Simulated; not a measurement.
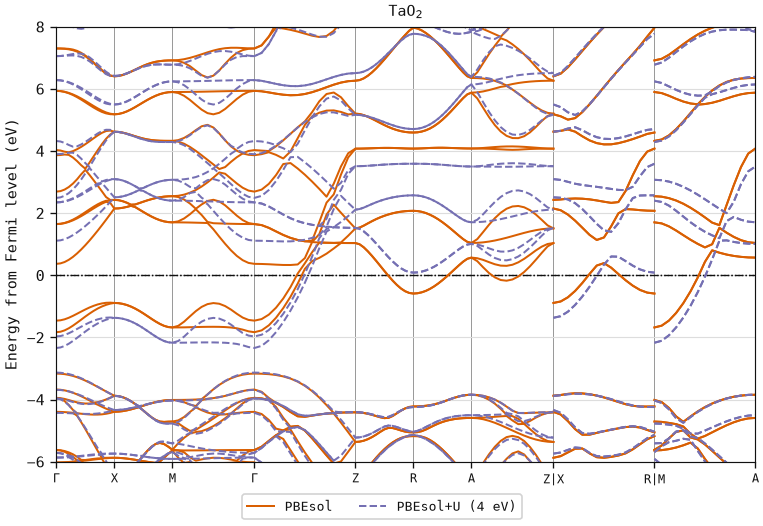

Band structures of TaO₂, space group P4_2/mnm, 6 atoms in the cell (a = 5.007 Å, c = 2.876 Å (tetragonal axes)), by two methods on the same cell. Each is counted from its own Fermi level.

### What changes from one method to the other?

Both give a metal. Levels within 1 eV of the Fermi level in either run differ by 0.53 eV on average and by 0.76 eV at most (between Γ and Z).

Settings. PBEsol: built-in PAW, no spin polarisation, no spin-orbit coupling, 6×6×9 k mesh, 420 eV cutoff, Fermi-Dirac smearing of 0.05 eV. PBEsol+U (4 eV): Ta d U = 4 eV, built-in PAW, no spin polarisation, no spin-orbit coupling, 6×6×9 k mesh, 420 eV cutoff, Fermi-Dirac smearing of 0.05 eV.

The cell is at −8 GPa in PBEsol and −4 GPa in PBEsol+U (4 eV). Spin-orbit coupling is left out, which matters for Ta. The PAW data sets were made with another functional. The cell comes from a database of computed structures, and whether it is the stable form of this composition wasn't checked.

Wall-clock times with 6 atoms in the input: PBEsol band structure, 11 s; PBEsol+U band structure, 14 s. They ran on 2 threads of Arm Neoverse V1. This isn't a like-for-like benchmark. The hosts were shared, and the program was a development build.
